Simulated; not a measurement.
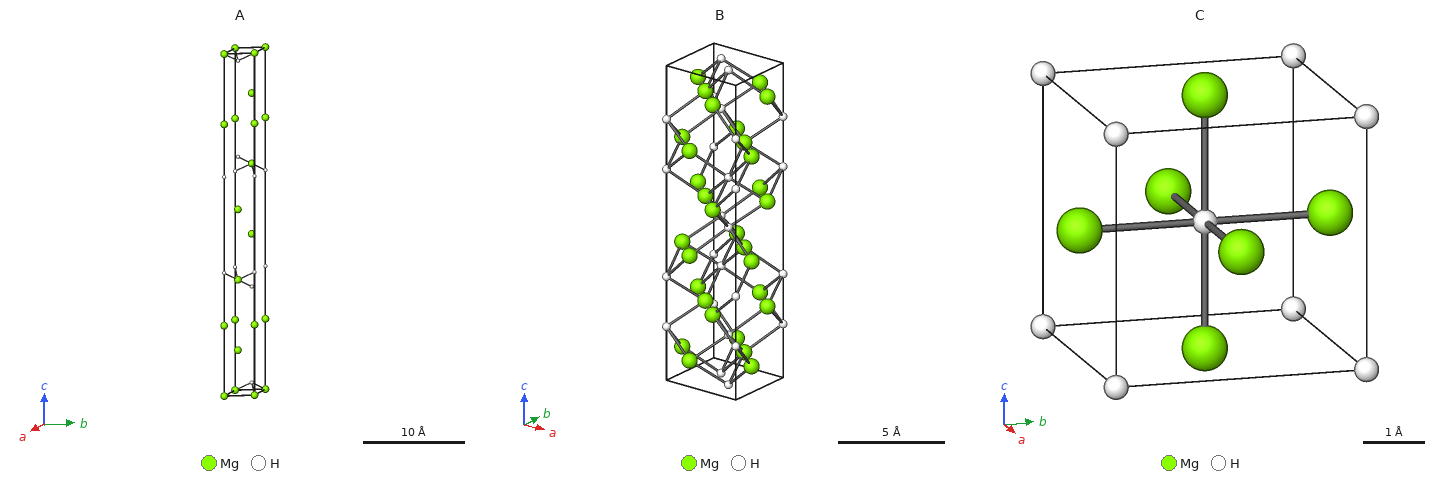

Three structures of Mg$_{3}$H$_{2}$, each relaxed to rest (conventional cells in solid outline, small ones repeated, each panel with its own scale). Method: DFT PBE, scalar-relativistic, plane waves, PAW, without spin polarisation.

Give the type and space group of each panel.

A: 15 atoms a cell on a rhombohedral (trigonal R) lattice, R-3m; B: 30 atoms a cell on a rhombohedral (trigonal R) lattice, R-3c; C: 5 atoms a cell on a primitive cubic lattice, Pm-3m.

Which of these is lowest in energy, and how far above it do the others lie?

A, then B (+64 meV/atom) and C (+451 meV/atom), energies at zero smearing.

Collect the results in a table.

| panel | structure | E − E(lowest) (meV/atom) | volume (Å³/atom) | gap (eV) |
| --- | --- | --- | --- | --- |
| A | R-3m | 0 | 18.9 | metal |
| B | R-3c | 64 | 13.8 | metal |
| C | Pm-3m | 451 | 16.3 | metal |

Some of these may be structure types tried for this composition rather than known phases, and the most stable form need not be among them. Gaps are taken on the k-mesh, the band path or extra points of each run.

Timing: 3 timed runs behind this (PBE cell relaxation; inputs of 5 to 10 atoms) took 5.4 s to 3.7 min of wall time each, on 1 to 2 threads of various AMD EPYC and Arm Neoverse processors. The hosts were shared, so the times are rough. The program was a development build.
